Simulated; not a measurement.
Structure data:

Space group P-6m2 (No. 187). a = 3.318 Å, b = 3.318 Å, c = 16.658 Å, α = 90.00°, β = 90.00°, γ = 120.00°
| atom | site | symmetry | x | y | z |
| --- | --- | --- | --- | --- | --- |
| W | 1b | -6m2 | 0.0000 | 0.0000 | 0.5000 |
| Se | 2h | 3m. | 0.3333 | 0.6667 | 0.5998 |

**What would you see if this were drawn?**

The formula is WSe2. The cell comprises 1 formula unit: 1 W, 2 Se. The neighbours of W are six Se in a trigonal prismatic arrangement at 2.54 Å. Se bonds to three W in a trigonal pyramidal arrangement at 2.54 Å. Some metal-metal contacts may not be counted. The contacts within bonding distance build WSe2 layers parallel to (001).

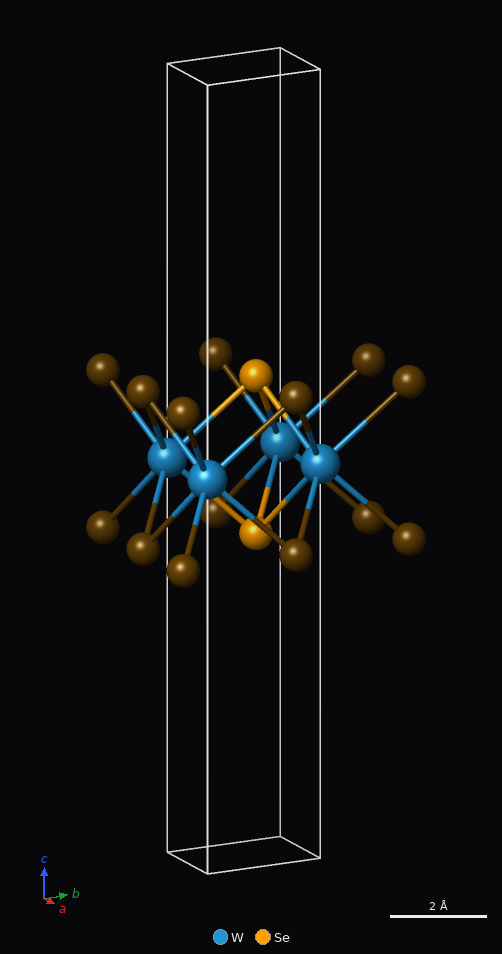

Ball-and-stick model, viewed slightly off an axis. The frame is the simulation cell; atoms at its boundary are shown with their periodic copies. Atoms outside the box are added where they are bonded to one inside, in fainter colours.

Starting structure: a structure listed in the Materials Project. Earlier steps of the study, as a rule a relaxation of our own, may have changed the cell and positions, so they can lie some per cent off the listed ones. It was run through an electronic-structure code as a DFT input.

Run time: a run of the r2SCAN single point behind this (3 atoms in its input) needed 59 s (wall time) on one thread of Intel Xeon at 2.5 GHz (Skylake/Cascade Lake), with a peak memory of 0.74 GiB. Launch command: `dft run input.yaml --threads 1 --pin off --max-ram 2560MiB --backend cpu --events-out ev --progress --plain --runs-dir out`. The host was shared with other jobs. The program was a development build.
